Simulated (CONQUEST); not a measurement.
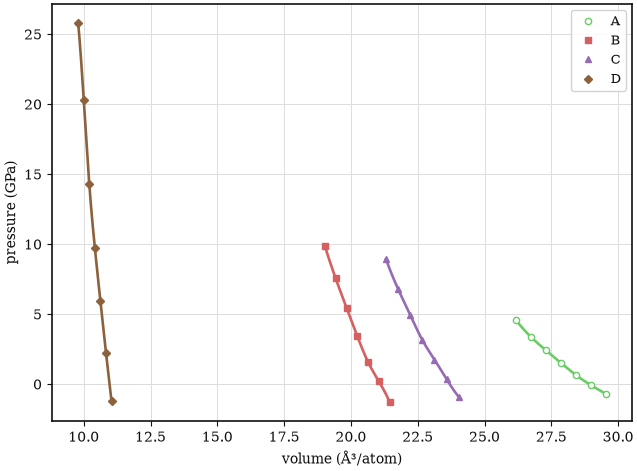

The figure shows the pressure against volume, with one curve for each compound, for AlAs, AlN, CuI and GaP (all in space group F-43m (No. 216)). The labels are replaced by letters.

How it was computed, with CONQUEST 1.3: DFT in numerical atomic orbitals with pseudopotentials, no spin polarisation; energies at scaled volumes of the given cell, shape and fractions fixed, counted from the fit's minimum, third-order Birch-Murnaghan fit. Level: PBE.

occupations Fermi–Dirac; smearing width 0.05 eV; potentials PseudoDojo NC PBE.

Question: Which letter stands for which compound?

Answer: A: CuI; B: GaP; C: AlAs; D: AlN.

Caveats: small atomic basis (AlN).

Timing: 4 timed runs behind this (PBE equation of state) needed 5.6 to 11 min of wall time each, on one thread of Intel Xeon 6975P-C (Granite Rapids) or Intel Xeon Platinum 8375C (Ice Lake). The hosts were shared with other jobs.
